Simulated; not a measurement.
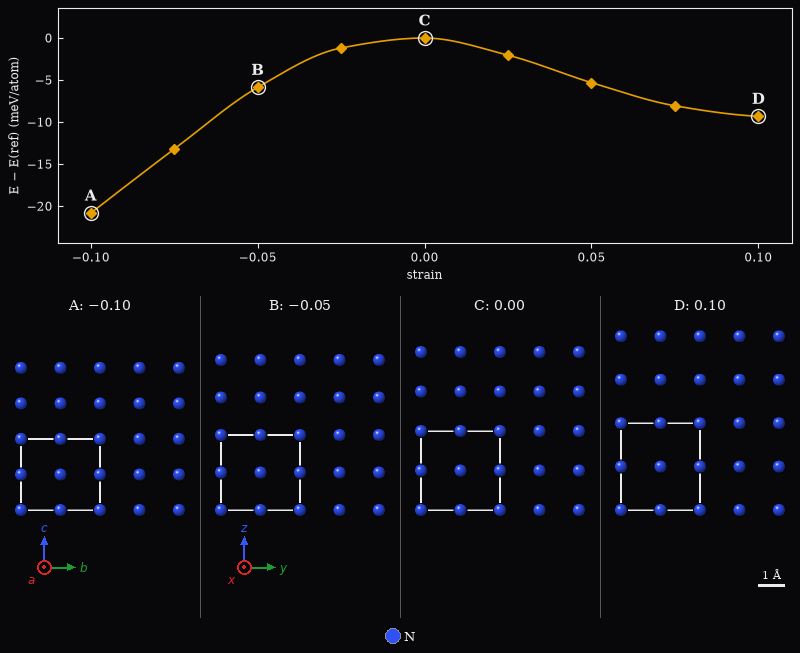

Solid N (Fm-3m): the cell is strained along z alone, with the atoms kept at their fractional coordinates. x, y and z are the Cartesian axes of the input. The lettered frames are marked on the plot. Style: ball-and-stick. Shown: the conventional cell (4 times the calculation's cell), repeated 2 × 2 × 2 with one cell outlined, along the a axis. Lengths and directions refer to the drawn axes.

All numbers below come from DFT r2SCAN, scalar-relativistic, plane waves, PAW. (plane-wave cutoff 500 eV; k-point mesh 26 × 26 × 26; occupations gaussian; smearing width 0.15 eV; no spin polarisation). Energies (free energies at the smearing named) are counted from the cell as listed in its source, which wasn't relaxed.

**Describe the profile.**

The lowest computed point lies at the strain −0.10 (−20.8 meV/atom). A local maximum lies at 0.00 (0.0 meV/atom). The energy is still falling at the end of the range, so the minimum along this coordinate lies there or beyond. At the ends of the scan the energy is −20.8 meV/atom (−0.10) and −9.3 meV/atom (0.10). The distortion takes the space group from Fm-3m to I4/mmm. At the strain −0.10 the cell of the drawing goes c 3.108 → 2.797 Å.

The computed points:

```tsv
strain	E − E(ref) (meV/atom)
−0.100	−20.8
−0.075	−13.2
−0.050	−5.9
−0.025	−1.2
0.000	0.0
0.025	−2.0
0.050	−5.3
0.075	−8.1
0.100	−9.3
```

Cost: 9 of the runs behind this (r2SCAN single point) took 7.3 to 21 s of wall time each (median 17 s), on one thread (processor not recorded). The program was a development build.
